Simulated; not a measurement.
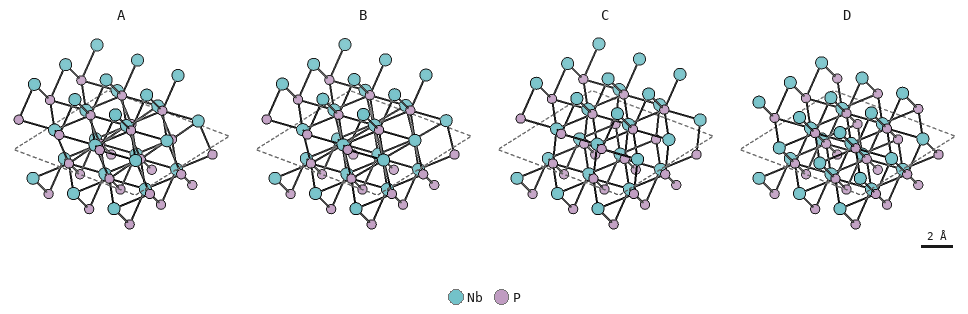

A scan of a crystal of NbP (I4_1md) along one coordinate. A ball-and-stick model of the layers on both sides of the dashed plane, seen obliquely from above.

All numbers below come from DFT PBEsol, scalar-relativistic, plane waves, PAW. (plane-wave cutoff 420 eV; k-point mesh 14 × 14 × 4; occupations gaussian; smearing width 0.15 eV; no spin polarisation). Energies (free energies at the smearing named) are counted from the relaxed crystal.

**What is being scanned?**

The crystal above a cut along the (0 0 1) plane of the conventional cell (between a plane of P below and one of Nb above, 1.89 Å apart) is slid rigidly by fractions of an in-plane lattice vector 4.70 Å long (a generalised stacking fault). In the frames the slip is 0.083 (A), 0.167 (B), 0.333 (C), 0.50 (D). One cut stands in each cell, which starts 11.3 Å high; nothing is relaxed, and the dashed outline marks the cut. Their energies are 466 mJ/m², 1571 mJ/m², 1580 mJ/m², 76 mJ/m².

Cost: 5 of the runs behind this (PBEsol single point; inputs of 8 atoms) needed 18 to 74 s of wall time each (median 52 s), on 2 threads of Intel Xeon Platinum 8488C (Sapphire Rapids). The hosts were shared with other jobs. The program was a development build.
